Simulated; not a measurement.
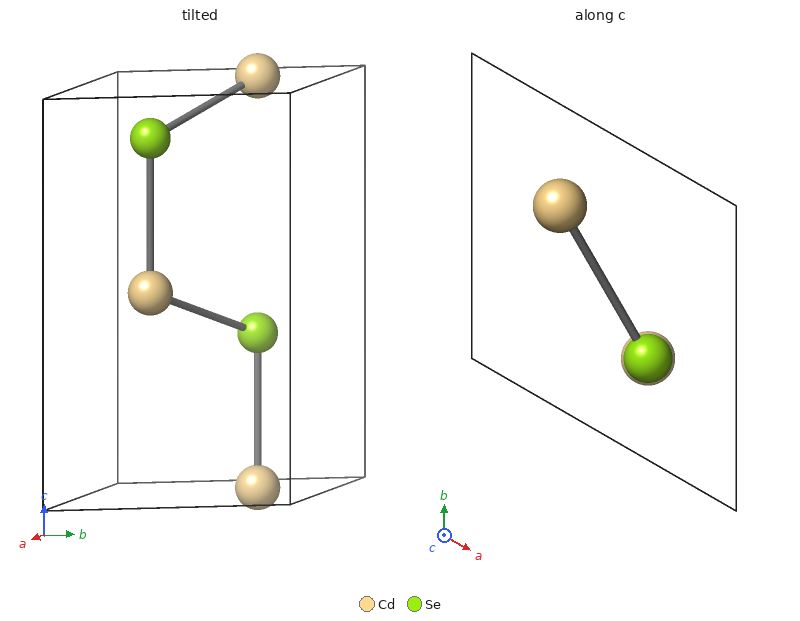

We look at a ball-and-stick model of the crystal slightly off an axis and along the c axis. The edges of the conventional unit cell are marked.

Bonding distances used: Cd–Se up to 3.38 Å (cut-off distances).

Question: Count the atoms and give the formula.

Answer: CdSe. The cell holds 2 Cd, 2 Se, counting shared atoms by their share.

Question: Which of the Bravais lattices applies?

Answer: Primitive hexagonal.

Question: Give the space group.

Answer: P6_3mc (No. 186), with Cd on 2b and Se on 2b.

Question: What is the name of this structure type?

Answer: Wurtzite.

Question: What do the bonds build: molecules, chains, layers or a framework?

Answer: The bonds build a three-dimensional framework.

Origin of the cell: a structure listed in the Materials Project, with elements exchanged, so it need not be a known form of the compound. It is drawn as it came out of a relaxation with DFT PBE, scalar-relativistic, plane waves, PAW.

The PBE cell relaxation behind this (4 atoms in its input) took 54 s on one thread (processor not recorded). The program was a development build.
